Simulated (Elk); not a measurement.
# A series of single points on Ga

System: Ga (I4/mmm, 1 atom in the cell).
Method: Kohn-Sham DFT of a periodic cell, LDA, APW+lo converged, no spin polarisation (Elk 11.2.3 (patched build)).

The 7 runs differ only in the geometry, by an even scaling of the cell at fixed fractional positions. The structure derives from a Materials Project entry.

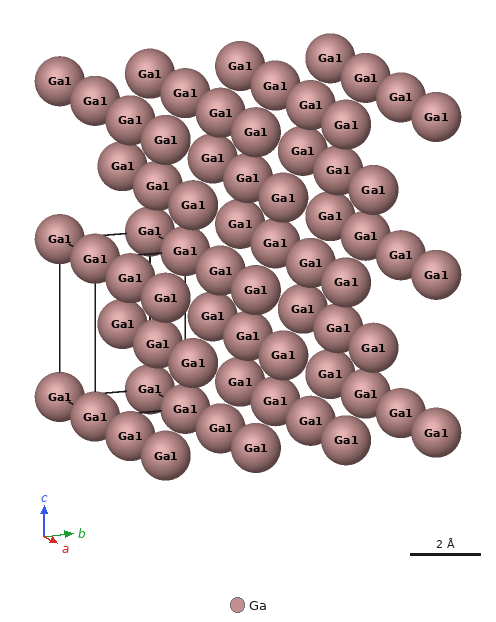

Figure 1. The structure of run 4 (spheres-only view of the cell 2 times as large as that of the calculation, set on its symmetry axes, repeated 3 × 3 × 2, seen slightly off an axis; atoms are numbered from 1 in the order of the input). An atom can appear more than once, as a periodic image.

## Input of run 4
```
tasks
  0

xctype
  3

rgkmax
  10.0

gmaxvr
  20.0

lmaxapw
  10

lmaxo
  10

nrmtscf
  1.5

nxlo
  2

lorbcnd
  .true.

nempty
  8

epspot
  1e-06

epsengy
  1e-05

maxscl
  120

stype
  3

swidth
  0.001837466

tforce
  .true.

sppath
  './'

avec
  -2.61613442733 2.61613442733 4.36758006369
  2.61613442733 -2.61613442733 4.36758006369
  2.61613442733 2.61613442733 -4.36758006369

atoms
  1
  'Ga.in'
  1
  0.0000000000 0.0000000000 0.0000000000   0.000 0.000 0.000

ngridk
  13 13 13
```

Command:
```bash
OMP_NUM_THREADS=2 elk
```

Lattice vectors (Å) and fractional positions of run 4:
```
  -1.384399    1.384399    2.311224
   1.384399   -1.384399    2.311224
   1.384399    1.384399   -2.311224
Ga  0.000000  0.000000  0.000000
```

Run 6 differs from it as follows:
```diff
-  -2.61613442733 2.61613442733 4.36758006369
-  2.61613442733 -2.61613442733 4.36758006369
-  2.61613442733 2.61613442733 -4.36758006369
+  -2.65056119670 2.65056119670 4.42505481350
+  2.65056119670 -2.65056119670 4.42505481350
+  2.65056119670 2.65056119670 -4.42505481350
```

## Results, with one run withheld

| run | volume per atom (Å³) | free energy per atom, from the lowest run given (meV) |
| --- | --- | --- |
| 1 | 16.655 | 1.99 |
| 2 | 17.010 | 0.00 |
| 3 | 17.364 | 1.19 |
| 4 | 17.718 | 5.13 |
| 5 | 18.073 | 11.49 |
| 6 | 18.427 | ? |
| 7 | 18.781 | 30.12 |

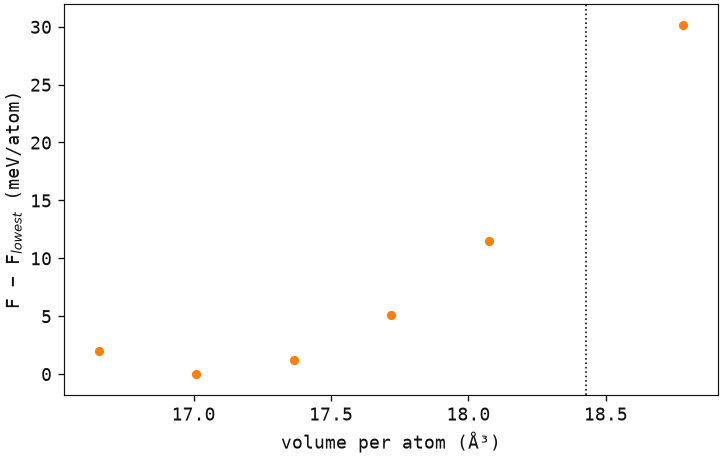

Figure 2. Free energy per atom of the runs given; the dotted line marks run 6.

What should run 6 give?

A cubic polynomial in V^(−2/3) (the Birch–Murnaghan form), fitted to the 6 runs given, misses them by under 0.01 meV per atom. With x = V^(−2/3) − 0.14792 Å⁻², it reads F = 3.2626 − 2125.6 x + 3.3829e+05 x² + 2.0183e+06 x³ (meV per atom). At run 6 it gives 19.91 meV per atom, and the run itself gives 19.92. The fit has its minimum at 17.046 Å³ per atom, where V d²F/dV² gives 67.9 GPa. Cell shape and fractional positions are held, so this is the stiffness under even scaling; the relaxed bulk modulus wasn't computed.

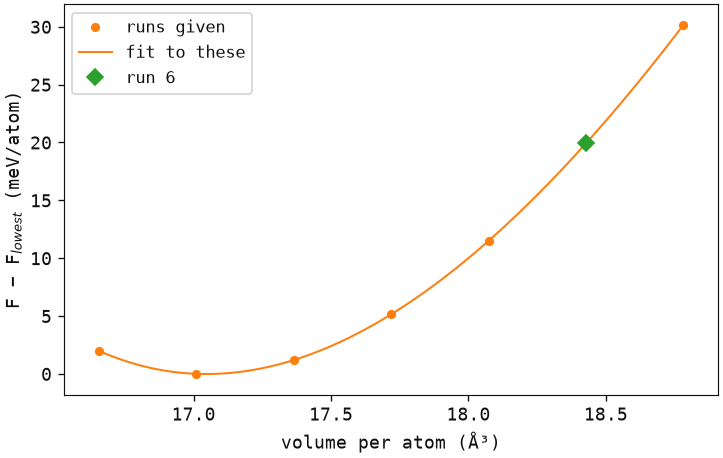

Figure 3. The fit and the withheld run.

## End of the output (run 6)
```
[...]
 Madelung                    :     -2349.4042885517
 xc potential                :     -96.462942865483
 exchange                    :     -70.064820898786
 correlation                 :     -2.7720760227315
 electron entropic           :    -0.14220976437165E-03
 total energy                :     -1941.3320031737



Charges :
 core                        :    18.00000000
 valence                     :    13.00000000
 interstitial                :    1.396098232
 muffin-tins (core leakage)
  species : 1 (Ga)
   atom 1                    :    29.60390177     (  0.7703092294E-03)
 total in muffin-tins        :    29.60390177
 total calculated charge     :    30.99923020
 total charge                :    31.00000000
 error                       :   0.7697966643E-03

┌──────────────────────────────┐
│ Self-consistent loop stopped │
└──────────────────────────────┘

Warning : core states of species 1 leak from the muffin-tin :   0.7703092294E-03

Wrote STATE.OUT

Forces :
 species :    1 (Ga)
  atom :    1
   Hellmann-Feynman          :     0.00000000    0.00000000    0.00000000
   IBS                       :     0.00000000    0.00000000   -0.00000000
   total force               :     0.00000000    0.00000000    0.00000000
   total magnitude           :     0.00000000
```

Warnings of the run: core states of species 1 leak from the muffin-tin.

Cost: 7 timed runs behind this (LDA equation of state) took 40 to 43 s of wall time each (median 41 s), on 2 threads of Arm Neoverse V2. The hosts were shared with other jobs.
